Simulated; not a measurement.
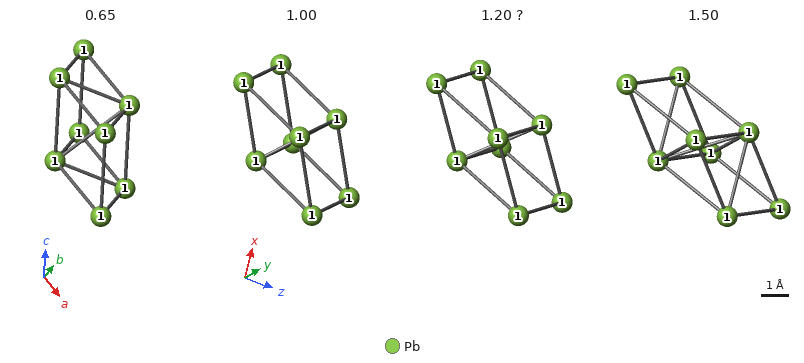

A scan of crystalline Pb (Im-3m): the ratio of the cell's length along z to its lengths across, counted as 1 for the reference, is changed at fixed volume (a tetragonal or Bain path), with the atoms kept at their fractional coordinates. x, y and z are the Cartesian axes of the input. The picture is a ball-and-stick view of the cell of the calculation, seen slightly off an axis.

These are results of DFT PBEsol, scalar-relativistic, plane waves, PAW, not measurements. Settings: plane-wave cutoff 420 eV; k-point mesh 18 × 18 × 18; occupations gaussian; smearing width 0.15 eV; no spin polarisation. Energies (free energies at the smearing named) are counted from the cell as listed in its source, which wasn't relaxed.

```csv
axial ratio over its reference value,ΔE (meV/atom)
0.650,160.0
0.707,48.5
0.780,−5.7
0.850,−15.3
0.920,−7.8
0.960,−2.2
1.000,0.0
1.050,−3.1
1.100,−9.8
1.200,?
1.300,−35.1
1.414,−37.8
1.500,−37.4
```

### One row is withheld. What is its energy?

A straight line between the two neighbours gives −22.4 meV/atom. A cubic through the four nearest rows (1.050, 1.100, 1.300, 1.414) gives, with Lagrange weights, (−0.4703)(−3.1) + (1.0223)(−9.8) + (0.5632)(−35.1) + (−0.1151)(−37.8) = −24.0 meV/atom. The calculation gives −25.7 meV/atom, so the cubic is 1.7 meV/atom too high and the straight line 3.3 meV/atom too high, as the curve bends upwards here.

The whole profile:

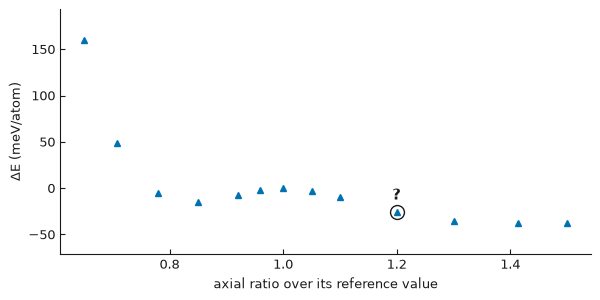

Timing: 13 of the runs behind this (PBEsol single point) needed 2.6 to 6.2 s of wall time each (median 5.7 s), on one thread (processor not recorded). The program was a development build.
